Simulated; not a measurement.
Input file:

```
crystal:
  lattice:
    - [5.1098943624, 0.0, 0.0]
    - [-2.5549471812, 4.4252983285, 0.0]
    - [0.0, 0.0, 5.2672044743]
  atoms:
    - { symbol: K, position: [0.6666666667, 0.3333333333, 0.717818013] }
    - { symbol: K, position: [0.3333333333, 0.6666666667, 0.282181987] }
    - { symbol: Pd, position: [0.0, 0.0, 0.0] }
    - { symbol: C, position: [0.0, 0.0, 0.6197043934] }
    - { symbol: C, position: [0.0, 0.0, 0.3802956066] }
kpoints:
  mp_grid: { grid: [6, 6, 4] }
  band_path:
    path:
      - [0.0, 0.0, 0.0]
      - [0.5, 0.0, 0.0]
      - [0.3333333333, 0.3333333333, 0.0]
      - [0.0, 0.0, 0.5]
      - [0.5, 0.0, 0.5]
      - [0.3333333333, 0.3333333333, 0.5]
      - [0.0, 0.5, 0.5]
    npoints: 1
hamiltonian:
  xc: hse06
scf:
  occupations: { method: fixed }
  n_extra_bands: 5
output:
  forces: true
  stress: true
  eigenvalues: true
  write_density: true
  write_potential: true
  elf: true
  volumetric_format: npy
```

Command:

```sh
dft run input.yaml --threads 4 --pin off --max-ram 5529MiB --backend cpu --events-out ev --progress --plain --runs-dir out
```

Below, planes, directions and counts refer to the conventional cell (a = 5.11 Å, b = 5.11 Å, c = 5.27 Å, α = 90.00°, β = 90.00°, γ = 120.00°).

Space group P-3m1; a structure from a database of computed crystals, not necessarily the ambient phase; started from the database structure prototype, which need not be the ambient phase; not relaxed (largest force 0.5 eV/Å).

All numbers below come from an electronic-structure code, DFT, HSE06, plane waves, PAW.

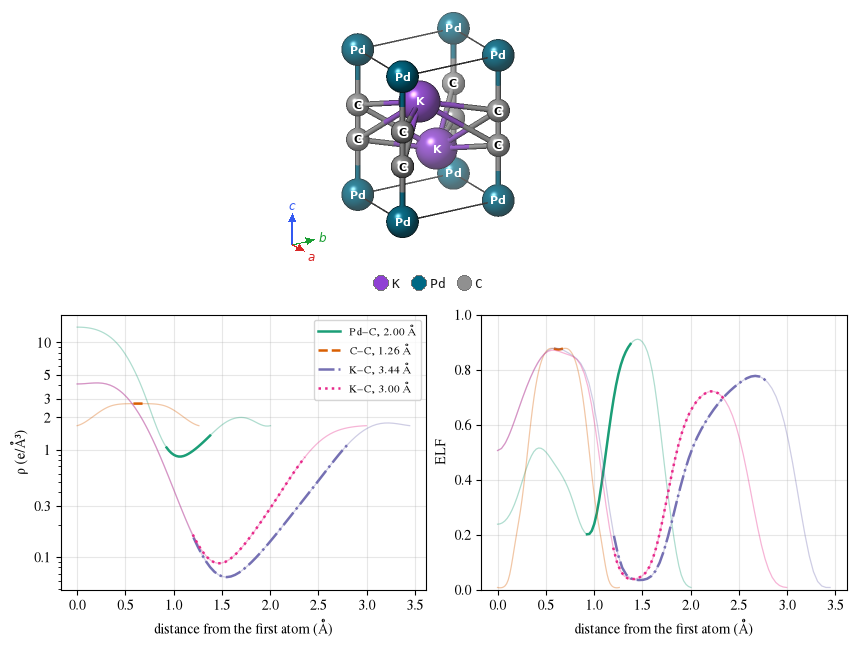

K2PdC2. Valence charge density (pseudo) and electron localisation function along straight lines between neighbouring atoms. Thin, pale parts lie inside the atomic spheres. The structure is drawn too.

The density is the valence pseudo-density of a PAW calculation; it isn't the true density close to the nuclei.

Question: Compare the contacts.

Answer: Pd–C (2.00 Å): the density is about 0.9 e/Å³ at the midpoint; the ELF peaks at about 0.90 in the valence shell of C, 0.6 Å from its nucleus, and is about 0.25 at the midpoint.
C–C (1.26 Å): ρ at the midpoint is about 2.7 e/Å³; the ELF peaks at about 0.90 between the atoms.
K–C (3.44 Å): the density is about 0.08 e/Å³ at the midpoint, with its minimum of 0.06 e/Å³ about 1.5 Å from K; the ELF is about 0.15 at the midpoint and 0.05 at its lowest between the atoms (no localised pair shows between them).
K–C (3.00 Å): ρ at the midpoint is about 0.09 e/Å³; the ELF peaks at about 0.70 in the valence shell of C, 0.8 Å from its nucleus, and drops to about 0.05 between the two atoms: no shared electron pair shows on this line.

The HSE06 single point behind this (5 atoms in its input) took 90 s on 4 threads of Arm Neoverse V2, with a peak memory of 3.7 GiB. The host was shared with other jobs. The program was a development build.
